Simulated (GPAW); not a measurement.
# PbO (Litharge) (P4/nmm) in GPAW: further runs

The runs below take PbO (Litharge) through band structure, equation of state, with PBEsol.

Everything below comes from runs of GPAW 26.7.0. Logs are shortened: lines on timing, memory, paths and dates and some standing lists are left out, and cuts for length are marked. The log counts tension as positive stress, the text compression.

## Step 1: Starting point

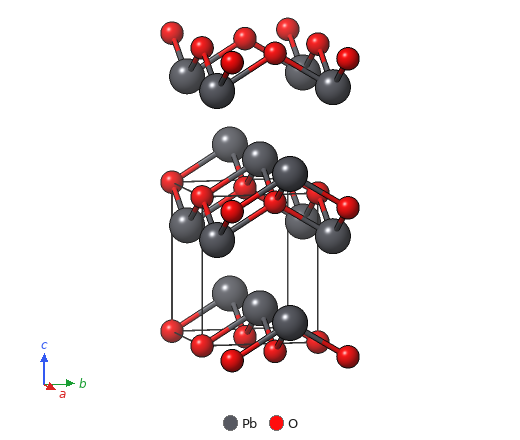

The structure, seen slightly off an axis (lead dark grey, oxygen red).

## Step 2: Band structure, PBEsol

File run.py:

```python
from ase import Atoms
from ase.dft.bandgap import bandgap
from ase.io import write
from ase.units import GPa
from gpaw import GPAW, PW, setup_paths

setup_paths.insert(0, '.')

atoms = Atoms(['Pb', 'Pb', 'O', 'O'],
              cell=[[3.99, 0.0, 0.0],
                    [0.0, 3.99, 0.0],
                    [0.0, 0.0, 5.01]],
              scaled_positions=[[0.5, 0.0, 0.76],
                                [0.0, 0.5, 0.24],
                                [0.5, 0.5, 0.0],
                                [0.0, 0.0, 0.0]],
              pbc=True)

calc = GPAW(mode=PW(800),
            xc='PBEsol',
            kpts={'size': (5, 5, 4), 'gamma': True},
            occupations={'name': 'fermi-dirac', 'width': 0.05},
            nbands=33,
            convergence={'density': 1e-05, 'energy': 1e-05},
            maxiter=150,
            txt='gpaw.txt')
atoms.calc = calc
energy = atoms.get_potential_energy()
forces = atoms.get_forces()
stress = atoms.get_stress()
calc.write('gs.gpw')
write('result.traj', atoms)
print(f'Energy: {energy:.6f} eV')
print('Forces (eV/A):')
print(forces.round(4))
print('Stress (GPa):', (stress / GPa).round(3))
print('Fermi level:', round(calc.get_fermi_level(), 4), 'eV')
print(f'Gap: {bandgap(calc)[0]:.4f} eV, direct: {bandgap(calc, direct=True)[0]:.4f} eV')

path = atoms.cell.bandpath('GXMGZRAZ,XR,MA', npoints=80, eps=1e-4)
bs_calc = calc.fixed_density(kpts=path, symmetry='off', nbands=50,
                             convergence={'bands': 'CBM+6.0', 'eigenstates': 1e-6}, txt='bands.txt')
bs = bs_calc.band_structure()
bs.write('bs.json')
print(f'Gap on the path: {bandgap(bs_calc)[0]:.4f} eV')
```

Potentials or basis: PAW data sets generated in the run's folder for this functional, pw.

On the command line:

```
$ gpaw-setup -f PBEsol O Pb
$ OMP_NUM_THREADS=1 python run.py
```

gpaw.txt:

```text
__  _  _
 | _ |_)|_||  |
 |__||  | ||/\| - 26.7.0

Input parameters:
  mode=PW(ecut=800.0),
  convergence={'density': 1e-05, 'energy': 1e-05},
  kpts=MonkhorstPack(size=(5, 5, 4), gamma=True),
  maxiter=150,
  nbands=33,
  occupations=Occupations(name='fermi-dirac', width=0.05),
  xc=XC(name='PBEsol')

Diagonalizing LCAO Hamiltonian
Converting LCAO to pw mode
   .---------.
  /|         |
 * |         |
 | |  Pb     |
 | |         |
 | |         |
 |Pb---------.
 |/    O    /
 O---------*

Atoms  # Å, Bohr magnetons
|   | symbol |        x |        y |        z |    initial magnetic moments |
|---|--------|----------|----------|----------|-----------------------------|
| 0 |     Pb | 1.995000 | 0.000000 | 3.807600 | ( 0.0000,  0.0000,  0.0000) |
| 1 |     Pb | 0.000000 | 1.995000 | 1.202400 | ( 0.0000,  0.0000,  0.0000) |
| 2 |      O | 1.995000 | 1.995000 | 0.000000 | ( 0.0000,  0.0000,  0.0000) |
| 3 |      O | 0.000000 | 0.000000 | 0.000000 | ( 0.0000,  0.0000,  0.0000) |

Unit cell  # Å
| periodic |        x |        y |        z |  lengths |    angles |
|----------|----------|----------|----------|----------|-----------|
|      yes | 3.990000 | 0.000000 | 0.000000 | 3.990000 | 90.000000 |
|      yes | 0.000000 | 3.990000 | 0.000000 | 3.990000 | 90.000000 |
|      yes | 0.000000 | 0.000000 | 5.010000 | 5.010000 | 90.000000 |

Number of symmetries: 8
Symmetry operations  # r_c * U_cc + t_c -> r_c
|   | kind |            matrix            |
|---|------|------------------------------|
| 0 |  E   |  1, 0, 0,  0, 1, 0,  0, 0, 1 |
| 1 |  σ   |  1, 0, 0,  0,-1, 0,  0, 0, 1 |
| 2 |  C2  |  0, 1, 0,  1, 0, 0,  0, 0,-1 |
| 3 |  S4  |  0, 1, 0, -1, 0, 0,  0, 0,-1 |
| 4 |  S4  |  0,-1, 0,  1, 0, 0,  0, 0,-1 |
| 5 |  C2  |  0,-1, 0, -1, 0, 0,  0, 0,-1 |
| 6 |  σ   | -1, 0, 0,  0, 1, 0,  0, 0, 1 |
| 7 |  C2  | -1, 0, 0,  0,-1, 0,  0, 0, 1 |

BZ-sampling:
  Number of BZ points: 100
  Number of IBZ points: 18

  Monkhorst-Pack size: [5, 5, 4]
  Monkhorst-Pack shift: [0.0, 0.0, 0.125]

K-points  # in reciprocal-cell coordinates
|     |                                coordinates |     weight |
|-----|--------------------------------------------|------------|
|   0 | (  0.00000000,   0.00000000,   0.00000000) | 0.01000000 |
|   1 | (  0.00000000,   0.00000000,   0.25000000) | 0.02000000 |
|   2 | (  0.00000000,   0.00000000,   0.50000000) | 0.01000000 |
|   3 | (  0.20000000,   0.00000000,   0.00000000) | 0.04000000 |
|   4 | (  0.20000000,   0.00000000,   0.25000000) | 0.08000000 |
|   5 | (  0.20000000,   0.00000000,   0.50000000) | 0.04000000 |
|   6 | (  0.20000000,   0.20000000,   0.00000000) | 0.04000000 |
|   7 | (  0.20000000,   0.20000000,   0.25000000) | 0.08000000 |
|   8 | (  0.20000000,   0.20000000,   0.50000000) | 0.04000000 |
|   9 | (  0.40000000,   0.00000000,   0.00000000) | 0.04000000 |
| ... |                                            |            |
|  17 | (  0.40000000,   0.40000000,   0.50000000) | 0.04000000 |

Plane wave coefficients: 4111
Cutoff: 800.0 eV

Spin-components: 1 (collinear spins)
Bands:           33
Projectors:      22
Spin-degeneracy: 2
Datatype:        complex128

Parallelization:
  kpt:    1
  domain: 1
  band:   1

Density:
  Valence electrons: 40.0
  Components: 1
  Grid points: [27 27 35]
  Charge: 0.0  # |e|

Potential:
  Grid points: [27 27 35]

species:
  Pb:
    name:    Lead
    Z:       82.0
    valence: 14
    core:    68
    charge:  0.0  # [|e|]
    compensation charges:
      type: gauss
      rc: 0.38  # [Å]
      lmax: 2
    cutoffs:
      filter: 2.36  # [Å]
      core: 2.43  # [Å]
    projectors
    | kind |    occ | energy [eV] | rcut [Å] |
    |------|--------|-------------|----------|
    |   6s |  2.000 |     -12.024 |    1.259 |
    |   6p |  2.000 |      -3.525 |    1.275 |
    |   5d | 10.000 |     -21.194 |    1.217 |
    |    s |        |      15.187 |    1.259 |
    |    p |        |      23.686 |    1.275 |
    |    d |        |       6.017 |    1.217 |

    Using partial waves for Pb as LCAO basis

  O:
    name:    Oxygen
    Z:       8.0
    valence: 6
    core:    2
    charge:  0.0  # [|e|]
    compensation charges:
      type: gauss
      rc: 0.21  # [Å]
      lmax: 2
    cutoffs:
      filter: 1.17  # [Å]
      core: 0.83  # [Å]
    projectors
    | kind |    occ | energy [eV] | rcut [Å] |
    |------|--------|-------------|----------|
    |   2s |  2.000 |     -23.808 |    0.688 |
    |   2p |  4.000 |      -8.972 |    0.598 |
    |    s |        |       3.404 |    0.688 |
    |    p |        |      18.239 |    0.598 |
    |    d |        |       0.000 |    0.619 |

    Using partial waves for O as LCAO basis

Reference energy: -1138313.922394  # eV

eigensolver:
  PPCG
  Converge bands: occupied
  niter=2

density mixing:
  MSR1-Mixer
  Pratt-step length: 0.05
  Maximum mixing coefficient: 0.75
  Old densities: 10
  SVD Regularization: 0.005
  Good broyden scale: 1.0
  Trust region scale: 1.0
  Backstep threshold: 4.0
  History deletion threshold: 6.0
  Fourier metric: weight=20.0, sigma=0.015

occupation numbers:
  Fermi-Dirac:
    width: 0.0500  # eV

poisson solver:
  ecut: 6400.0  # eV

xc functional:
  name: PBEsol with 2 nearest neighbor stencil

convergence criteria:
[... 6 lines left out ...]
|iter     | |      energy | eigst |  dens |
|---------|-|-------------|-------|-------|
|iter:   1| |  -27.656757 | +0.15 |       |
|iter:   2| |  -26.365409 | -1.21 | -0.98 |
|iter:   3| |  -23.880970 | -0.74 | -1.05 |
|iter:   4| |  -23.844986 | -2.74 | -1.52 |
|iter:   5| |  -23.833934 | -2.75 | -1.73 |
|iter:   6| |  -23.833976 | -3.80 | -2.56 |
|iter:   7| |  -23.834085c| -5.04 | -3.02 |
|iter:   8| |  -23.834084c| -5.49 | -3.65 |
|iter:   9| |  -23.834078c| -6.41 | -3.93 |
|iter:  10| |  -23.834078c| -7.64c| -4.46 |
|iter:  11| |  -23.834078c| -7.73c| -4.71 |
|iter:  12| |  -23.834078c| -8.11c| -5.50c|

Converged in 12 steps
Energy contributions relative to reference atoms: (reference = -1138313.922394)

Energy contributions:
  Kinetic:          37.754266
  Coulomb:         -37.747069
  Zero:              0.159147
  External:          0.000000
  Xc:              -24.000422
  Entropy:          -0.000000
  Spinorbit:         0.000000
  ----------------------------
  Free energy:     -23.834078
  Extrapolated:    -23.834078

dipole moment: (-27.970714, -27.970714, -28.171017)  # |e|*Ang

Fermi level: 6.203
Eigenvalues  # (at kpt = [0.000, 0.000, 0.000])
| band index |      eig [eV] | occ [0-2] |
|------------|---------------|-----------|
|          0 |       -12.758 |     2.000 |
|        ... |               |           |
|         12 |        -1.677 |     2.000 |
|         13 |        -1.250 |     2.000 |
|         14 |         1.203 |     2.000 |
|         15 |         1.203 |     2.000 |
|         16 |         3.761 |     2.000 |
|         17 |         3.831 |     2.000 |
[... 8 lines left out ...]
|         26 |        12.821 |     0.000 |
|         27 |        13.380 |     0.000 |
|        ... |               |           |
|         32 |        21.442 |     0.000 |

Gap: 1.545 eV
Transition (v -> c):
  (s=0, k=0, n=19, [0.00, 0.00, 0.00]) -> (s=0, k=15, n=20, [0.40, 0.40, 0.00])
Direct/indirect transitions are different
Direct gap: 2.331 eV
Transition at: (s=0, k=0, n=19, [0.00, 0.00, 0.00])

Forces  # eV/Ang
|        x |       y |        z |
|----------|---------|----------|
|  0.00000 | 0.00000 |  0.39591 |  # Pb   0
|  0.00000 | 0.00000 | -0.39591 |  # Pb   1
|  0.00000 | 0.00000 |  0.00000 |  # O    2
| -0.00000 | 0.00000 |  0.00000 |  # O    3

Stress tensor  # eV/Ang^3
|        x |        y |        z |
|----------|----------|----------|
| 0.009915 | 0.000000 | 0.000000 |
| 0.000000 | 0.009915 | 0.000000 |
| 0.000000 | 0.000000 | 0.009992 |

# Writing to gs.gpw (mode='')
```

Wall time 3.5 min (1 thread of Arm Neoverse V2, shared host); peak memory 0.6 GiB.

Results:

* Free energy: -23.8341 eV
* Pressure: -1.6 GPa
* Largest force: 0.396 eV/Å
* Band gap along the path: 1.06 eV, indirect (least direct gap 2.07 eV)

Forces in eV/Å, atoms in the order of the input:
```
Pb   0.000  0.000  0.396
Pb   0.000  0.000 -0.396
O    0.000  0.000  0.000
O    0.000  0.000  0.000
```

Levels at the corners of the path, in eV from the valence-band top:
| point | band 17 | band 18 | band 19 | band 20 | band 21 | band 22 | band 23 | band 24 |
| --- | --- | --- | --- | --- | --- | --- | --- | --- |
| Γ | -1.70 | -1.63 | -1.63 | -0.01 | 2.32 | 5.45 | 5.49 | 5.49 |
| X | -2.98 | -2.98 | -1.68 | -1.68 | 3.32 | 3.32 | 6.52 | 6.52 |
| M | -1.67 | -1.67 | -1.01 | -1.01 | 1.06 | 1.06 | 5.16 | 5.16 |
| Γ | -1.70 | -1.63 | -1.63 | -0.01 | 2.32 | 5.45 | 5.49 | 5.49 |
| Z | -1.74 | -1.66 | -1.66 | -0.97 | 1.92 | 3.85 | 3.85 | 4.14 |
| R | -2.95 | -2.95 | -0.99 | -0.99 | 3.01 | 3.01 | 6.17 | 6.17 |
| A | -2.27 | -2.27 | -1.01 | -1.01 | 3.35 | 3.35 | 4.65 | 4.65 |
| Z | -1.74 | -1.66 | -1.66 | -0.97 | 1.92 | 3.85 | 3.85 | 4.14 |
| X | -2.98 | -2.98 | -1.68 | -1.68 | 3.32 | 3.32 | 6.52 | 6.52 |
| R | -2.95 | -2.95 | -0.99 | -0.99 | 3.01 | 3.01 | 6.17 | 6.17 |
| M | -1.67 | -1.67 | -1.01 | -1.01 | 1.06 | 1.06 | 5.16 | 5.16 |
| A | -2.27 | -2.27 | -1.01 | -1.01 | 3.35 | 3.35 | 4.65 | 4.65 |

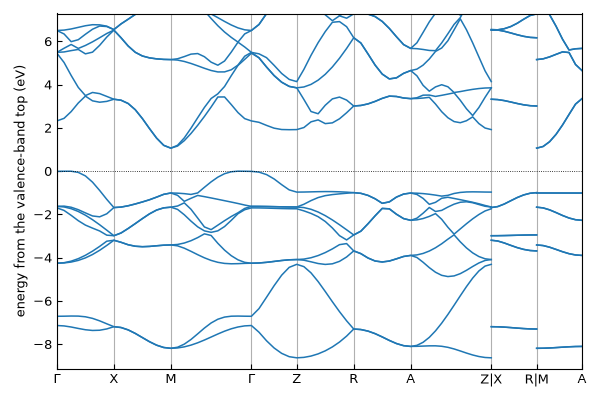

Bands along the path. Deeper bands lie below the picture.

Caveat: spin-orbit coupling is left out, which moves the levels of the heavy elements.

## Step 3: Equation of state, PBEsol

File run.py:

```python
from ase import Atoms
from ase.eos import EquationOfState
from ase.io import Trajectory
from ase.units import GPa
from gpaw import GPAW, PW, setup_paths

setup_paths.insert(0, '.')

atoms = Atoms(['Pb', 'Pb', 'O', 'O'],
              cell=[[3.99, 0.0, 0.0],
                    [0.0, 3.99, 0.0],
                    [0.0, 0.0, 5.01]],
              scaled_positions=[[0.5, 0.0, 0.76],
                                [0.0, 0.5, 0.24],
                                [0.5, 0.5, 0.0],
                                [0.0, 0.0, 0.0]],
              pbc=True)

traj = Trajectory('eos.traj', 'w')
volumes, energies = [], []
for x in [0.94, 0.96, 0.98, 1.0, 1.02, 1.04, 1.06]:
    a = atoms.copy()
    a.set_cell(atoms.cell * x**(1 / 3), scale_atoms=True)
    calc = GPAW(mode=PW(800),
                xc='PBEsol',
                kpts={'size': (5, 5, 4), 'gamma': True},
                occupations={'name': 'fermi-dirac', 'width': 0.05},
                nbands=33,
                convergence={'density': 1e-05, 'energy': 1e-05},
                maxiter=150,
                txt=f'eos-{x:.2f}.txt')
    a.calc = calc
    energies.append(a.get_potential_energy(force_consistent=True))
    volumes.append(a.get_volume())
    p = -a.get_stress()[:3].mean() / GPa
    calc.write(f'eos-{x:.2f}.gpw')
    traj.write(a)
    print(f'{x:.2f} {volumes[-1]:10.4f} A^3 {energies[-1]:14.6f} eV {p:9.3f} GPa', flush=True)

v0, e0, B = EquationOfState(volumes, energies, eos='birchmurnaghan').fit()
print(f'V0 = {v0:.4f} A^3, E0 = {e0:.6f} eV, B0 = {B / GPa:.2f} GPa')
```

Potentials or basis: PAW data sets generated in the run's folder for this functional, pw.

On the command line:

```
$ gpaw-setup -f PBEsol O Pb
$ OMP_NUM_THREADS=1 python run.py
```

It took 5.5 min on 1 thread of Arm Neoverse V2, shared host; peak memory 0.51 GiB.

Results (log left out):

```yaml
Equilibrium_volume: 19.57 Å³/atom
Bulk_modulus_at_fixed_shape_and_positions: 85 GPa
Pressure_derivative_of_the_bulk_modulus: 4.6
```

Energy against volume, from the lowest point:
| volume (Å³/atom) | energy (meV/atom) |
| --- | --- |
| 18.744 | 10.06 |
| 19.142 | 2.59 |
| 19.541 | 0.00 |
| 19.940 | 1.77 |
| 20.339 | 7.41 |
| 20.738 | 16.53 |
| 21.136 | 28.75 |

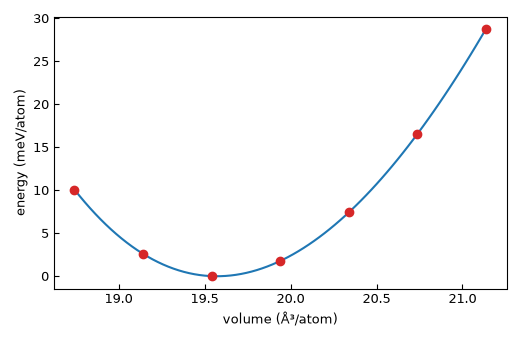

E(V) and its fit.

Caveat: the cell was scaled at fixed shape and fractional positions, which overstates the stiffness of a crystal with free parameters, most of all of layers and chains. The run has no spin-orbit coupling, so splittings on Pb are missing.
